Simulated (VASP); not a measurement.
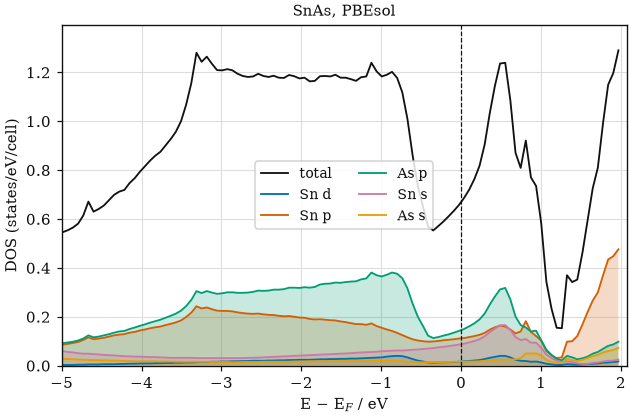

Density of states of rocksalt SnAs, space group Fm-3m, 2 atoms in the primitive cell (cubic a = 5.721 Å). Method: PBEsol, VASP PAW PBE potentials, release 64 (Sn_d, As), no spin polarisation, no spin-orbit coupling, 12×12×12 k mesh in the self-consistent step, 520 eV cutoff, Gaussian smearing of 0.1 eV (VASP). Energies are counted from the Fermi level. The partial curves are projected inside the PAW spheres; the rest of the total lies in parts that aren't drawn and between the spheres.

It is a metal. The density of states at the Fermi level is about 0.68 per eV and cell (mean within 0.25 eV), or 0.34 per atom. By projected weight, the states within 0.3 eV of the Fermi level are As p (39 %), Sn p (29 %) and Sn s (23 %).

The density of states was taken on a 18×18×18 mesh with the tetrahedron method. The PAW data sets were made with another functional. Spin-orbit coupling is left out, which matters for Sn and As. The cell was derived from a database entry in an earlier step, so it needn't be the measured one.

The VASP run behind this (2 atoms in its input) needed 1.9 min of wall time on one MPI rank of Intel Xeon Platinum 8488C (Sapphire Rapids). The command was `mpirun -np 1 vasp_std > vasp.out`. The host was shared with other jobs, which can slow a run.
